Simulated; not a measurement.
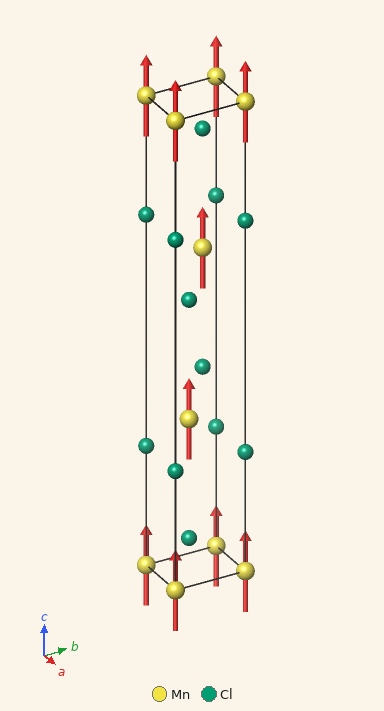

The crystal in a spheres-only representation, seen slightly off an axis. Lines trace the edges of the simulation cell. Arrows are the site magnetic moments above 0.25 μB (those induced on non-metal atoms are left out); longer means larger, and red and blue are up and down (without spin-orbit coupling the axis itself is arbitrary).

This is the state reached for MnCl2. Method used: unnamed code, DFT PBE+D3(BJ), scalar-relativistic, plane waves, PAW. It ran with a plane-wave cutoff of 420 eV, k-points on a 9×9×2 grid, Gaussian smearing of 0.02 eV, collinear spins.

Q: What do the arrows say about the order?

A: Ferromagnetic (within this cell). Site moments: 3 Mn +4.4 μB. The net spin moment of the whole cell is 15.0 μB, including what lies between the atoms and on sites without an arrow.

Provenance: a structure as deposited in the Crystallography Open Database. Earlier steps of the study may have refined or changed the cell and positions. An electronic-structure calculation with the program was run on it.

Timing: the PBE+D3(BJ) single point behind this (9 atoms in its input) needed 28 s of wall time on one thread (processor not recorded). The program was a development build.
